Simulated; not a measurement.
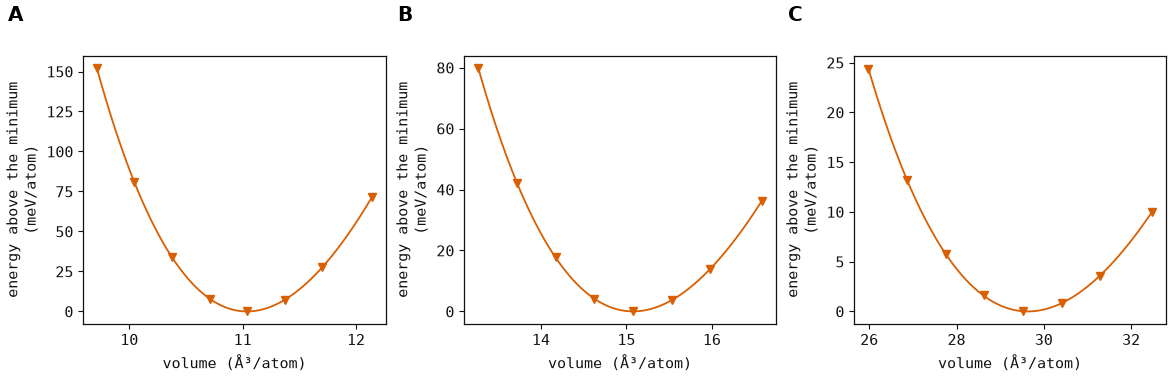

Each panel shows the energy above the minimum against volume for one of these solids: Al₃Cu, P4/mmm (No. 123); GeSe₂, I-42d (No. 122); HfO₂, Fm-3m (No. 225).

Calculation: third-order Birch-Murnaghan fit to density functional energies at scaled volumes of the given relaxed cell, shape and atoms relaxed at each volume (as far as symmetry leaves them free); energies count from the fitted minimum; plane waves with PAW datasets, Γ-centred k mesh. Level: PBE, no spin polarisation.

Match the panels to the solids.

Answer. A is HfO₂ (energy above the minimum from 0.0 meV/atom to 152.1 meV/atom, V0 11.04 Å³/atom, B0 246 GPa); B is Al₃Cu (energy above the minimum from 0.0 meV/atom to 79.8 meV/atom, V0 15.08 Å³/atom, B0 92.4 GPa); C is GeSe₂ (energy above the minimum from 0.0 meV/atom to 24.4 meV/atom, V0 29.63 Å³/atom, B0 13.8 GPa).

Cost: 24 of the runs behind this (inputs of 3 to 6 atoms) needed 0.67 to 69 s of wall time each (median 21 s), on 1 to 4 threads of various AMD EPYC, Arm Neoverse and Intel Xeon processors. The hosts were shared, and the program was a development build.
